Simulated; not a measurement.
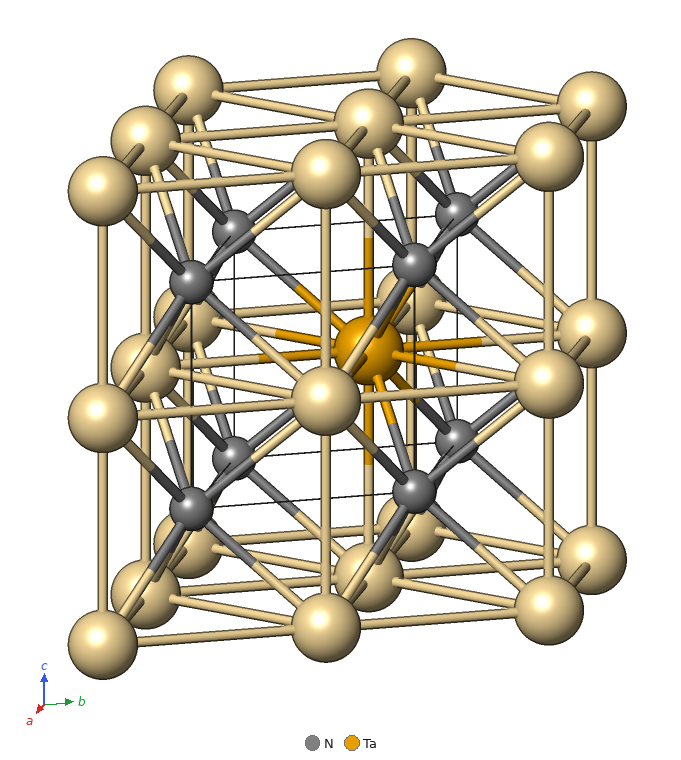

View slightly off an axis, drawn as a ball-and-stick model. Thin lines show the simulation cell, with boundary atoms drawn in all their periodic places. Bonded atoms from the next cells complete the picture, in fainter colours.

```
CELL_PARAMETERS angstrom
2.90167 0.00000 0.00000
-1.45083 2.51292 0.00000
0.00000 0.00000 2.84735
ATOMIC_POSITIONS crystal
N 0.00000 0.00000 0.00000
Ta 0.33330 0.66670 0.50000
```

Run with DFT, PAW plane waves, PBE and these settings: plane waves to 420 eV, Brillouin-zone sampling on a 13×13×12 mesh, Fermi-Dirac smearing of 0.1 eV, no spin polarisation. The pressure of the cell is 19 GPa.

Q: How charged are the atoms, by the Bader scheme?

A: Ta +1.60 e; N -1.60 e.

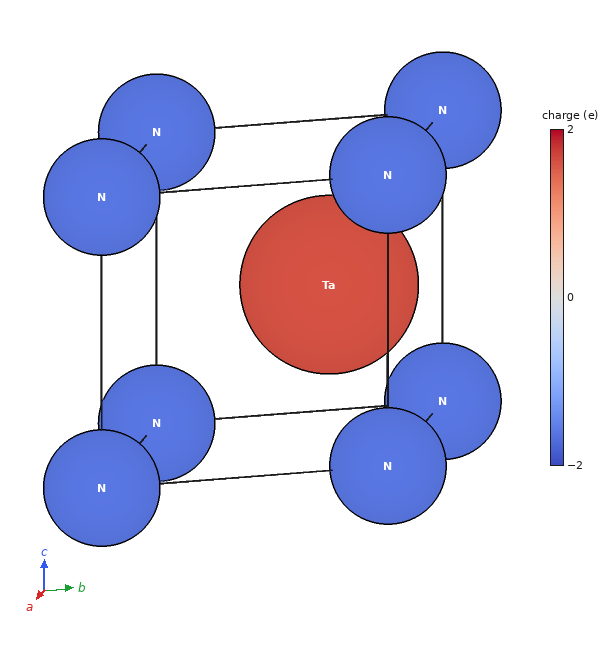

The atoms coloured by those charges.

Provenance: a structure as deposited in the Crystallography Open Database, scaled to 96.3 % of the listed volume; not relaxed. It went into a calculation with the program.

At this level of theory the cell isn't at rest (compressed, at 19 GPa), so its distances can differ from those at equilibrium, the more so the softer the solid.

Time and hardware: the run behind this (2 atoms in its input) took 24 s of wall time on one thread (processor not recorded). The program was a development build.
